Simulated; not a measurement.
This input was run:

```yaml
crystal:
  lattice:
    - [4.613777, 0.0, 0.0]
    - [0.0, 9.563279, 0.0]
    - [0.0, 0.0, 3.119862]
  atoms:
    - { symbol: Al, position: [0.982975, 0.824573, 0.0] }
    - { symbol: Al, position: [0.017025, 0.175427, 0.0] }
    - { symbol: Al, position: [0.482975, 0.675427, 0.5] }
    - { symbol: Al, position: [0.517025, 0.324573, 0.5] }
    - { symbol: O, position: [0.5, 0.5, 0.5] }
    - { symbol: O, position: [0.123635, 0.75305, 0.5] }
    - { symbol: O, position: [0.376365, 0.25305, 0.0] }
    - { symbol: O, position: [0.623635, 0.74695, 0.0] }
    - { symbol: O, position: [0.0, 0.0, 0.0] }
    - { symbol: O, position: [0.876365, 0.24695, 0.5] }
hamiltonian:
  xc: lda
  pseudopotentials: { kind: paw }
kpoints:
  mp_grid: { grid: [5, 3, 7] }
  band_path:
    path:
      - [[0.0, 0.0, 0.0], [0.0, 0.0, 0.5], [0.5, 0.0, 0.5], [0.5, 0.0, 0.0], [0.0, 0.0, 0.0], [0.0, 0.5, 0.0], [0.0, 0.5, 0.5], [0.5, 0.5, 0.5], [0.5, 0.5, 0.0], [0.0, 0.5, 0.0]]
      - [[0.5, 0.0, 0.0], [0.5, 0.5, 0.0]]
      - [[0.0, 0.5, 0.5], [0.0, 0.0, 0.5]]
      - [[0.5, 0.0, 0.5], [0.5, 0.5, 0.5]]
    npoints: 10
scf:
  occupations: { method: fermi_dirac, width: 0.05 }
  n_extra_bands: 25
output:
  forces: true
  stress: true
  eigenvalues: true
  fatbands: true
  write_density: true
  write_potential: true
  elf: true
  volumetric_format: npy
```

System: Al₂O₃, space group Pnnm (No. 58), 10 atoms in the cell.

Level of theory: LDA, built-in PAW, no spin polarisation, no spin-orbit coupling, 5×3×7 k mesh, 420 eV cutoff.

Predict the main features of the band structure. The path is Γ–X–S–Y–Γ–Z–U–R–T–Z|Y–T|U–X|S–R.

The bands leave a gap. The gap along this path is 3.36 eV and direct: both edges lie at Γ. At Y the top valence band lies only 0.02 eV lower. The top valence level at Γ is a single band, not degenerate (spin aside). The next level lies only 0.06 eV lower. The top valence band spans 0.7 eV and the lowest conduction band 4.1 eV. The direct gaps are 7.61 eV at R, 3.36 eV at Γ and 8.03 eV at U.

The PAW data sets were made with another functional. LDA, GGA and most meta-GGA functionals understate gaps. The cell is at −7 GPa in this functional. The usual form of Al2O3 is corundum. In reduced coordinates of the cell that was run, X is (0, 0, 0.5), S is (0.5, 0, 0.5), Y is (0.5, 0, 0), Z is (0, 0.5, 0), U is (0, 0.5, 0.5), R is (0.5, 0.5, 0.5) and T is (0.5, 0.5, 0).

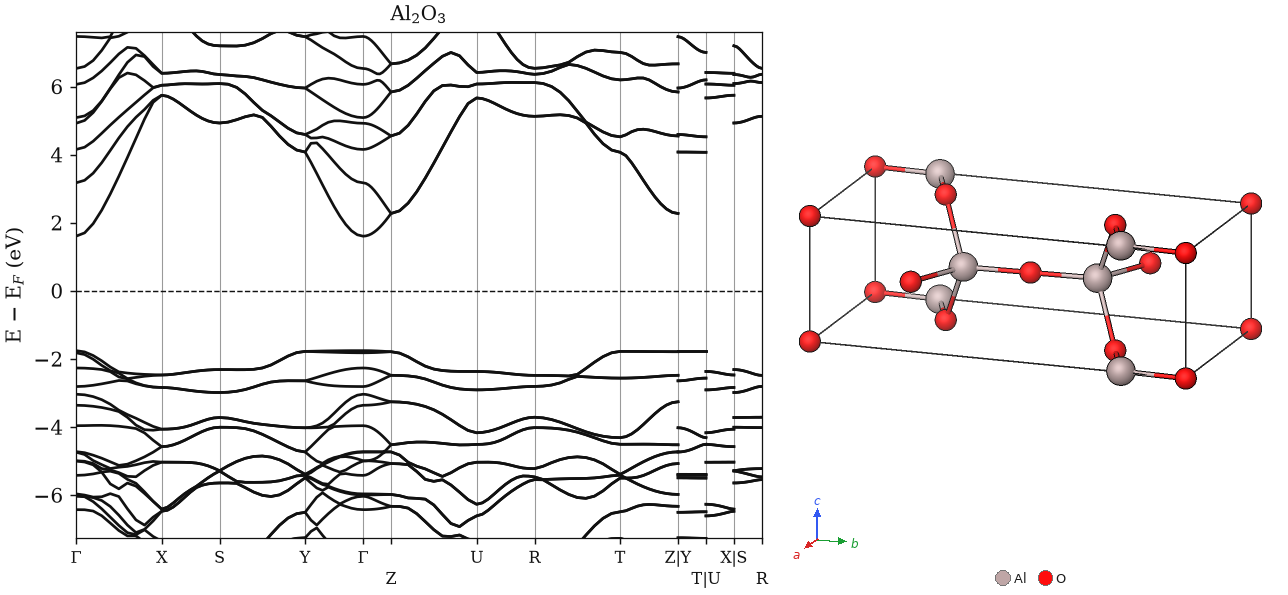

Band structure, beside the structure. Energies are counted from the Fermi level.

Timing: a run of the LDA band structure behind this (10 atoms in its input) took 13 s of wall time on 4 threads of Arm Neoverse V2, with a peak memory of 0.68 GiB. Command: `dft run input.yaml --threads 4 --pin off --max-ram 11264MiB --backend cpu --events-out ev --progress --plain --runs-dir out`. The host was shared with other jobs. The program was a development build.
